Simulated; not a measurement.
Consider In₁₉P₁₈ (cell with a defect).

```xyz
37
Lattice="6.3094 -3.6427 6.9051 0.0000 7.2855 6.9051 -6.3094 -3.6427 6.9051" Properties=species:S:1:pos:R:3 pbc="T T T"
In   -0.0047   -2.4585   10.3572
In   -2.1371    1.2350   10.3570
In    4.0260   -2.3232   10.1751
In   -4.0354   -2.3234   10.1752
In    2.1276    1.2349   10.3572
In    2.0971    1.2173   17.2495
In   -0.0048    4.6582   10.1752
In   -0.0047   -2.4231   17.2495
In   -2.1064    1.2172   17.2494
In   -2.1366   -1.2271    6.8340
In    2.0612   -1.1890   13.8124
In    2.1273   -1.2270    6.8339
In   -0.0047   -4.8430   13.7929
In   -0.0046    2.4654    6.8341
In   -0.0047    2.3893   13.8124
In    4.1928    2.4272   13.7929
In   -2.0706   -1.1890   13.8126
In   -4.2021    2.4272   13.7929
P    -0.0047   -2.4253   12.9289
P    -2.1083    1.2184   12.9289
P    -2.1728    1.2555    5.9618
P     2.1635    1.2556    5.9618
P     2.0990    1.2183   12.9291
P    -4.2341   -2.4381    6.0265
P    -0.0047   -2.4996    5.9617
P    -0.0047    4.8876    6.0264
P     4.2248   -2.4381    6.0263
P    -1.9732   -1.1327    9.3977
P    -4.2214    2.4384    9.4882
P     1.9637   -1.1327    9.3976
P    -0.0047    2.4406    2.5725
P    -0.0047    2.2769    9.3978
P    -0.0047   -4.8653    9.4881
P    -2.1150   -1.2145    2.5724
P     4.2120    2.4383    9.4882
P     2.1056   -1.2146    2.5725
In   -0.0047    0.0040    4.6534
```

The program warned that a starting moment wasn't kept; spin-polarised, but the moments vanished.

The calculation used DFT PBE, scalar-relativistic, plane waves, PAW.

What can the converged valence pseudo-density and electron localisation function tell about the bonding?

In–P (2.50 Å): the density is about 0.48 e/Å³ at the midpoint; the ELF peaks at about 0.90 in the valence shell of P, 0.9 Å from its nucleus, and is about 0.55 at the midpoint.
In–In (2.97 Å): ρ is about 0.19 e/Å³ halfway; the ELF is about 0.20 at the midpoint: no localised pair shows between them.
In–P (2.57 Å): ρ is about 0.43 e/Å³ halfway; the ELF peaks at about 0.90 in the valence shell of P, 0.9 Å from its nucleus, and is about 0.55 at the midpoint.
In–P (2.69 Å): the density is about 0.36 e/Å³ at the midpoint; the ELF peaks at about 0.90 in the valence shell of P, 0.9 Å from its nucleus, and is about 0.55 at the midpoint.

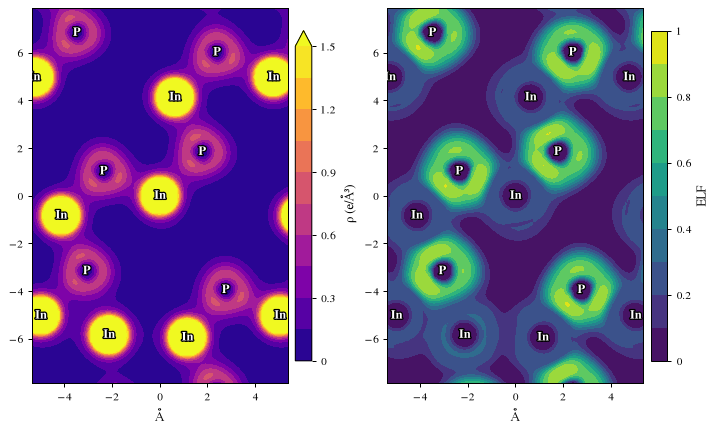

Computed valence pseudo-density and electron localisation function on the (101̄) plane of the calculation cell, in this order. 

A run of the PBE relaxation behind this (37 atoms in its input) needed 7.9 min of wall time on 4 threads of Intel Xeon 6975P-C (Granite Rapids), with a peak memory of 4.1 GiB. The command was `dft run input.yaml --threads 4 --pin off --max-ram 10240MiB --backend cpu --events-out ev --progress --plain --runs-dir out`. The host was shared, so the time is rough. The program was a development build.
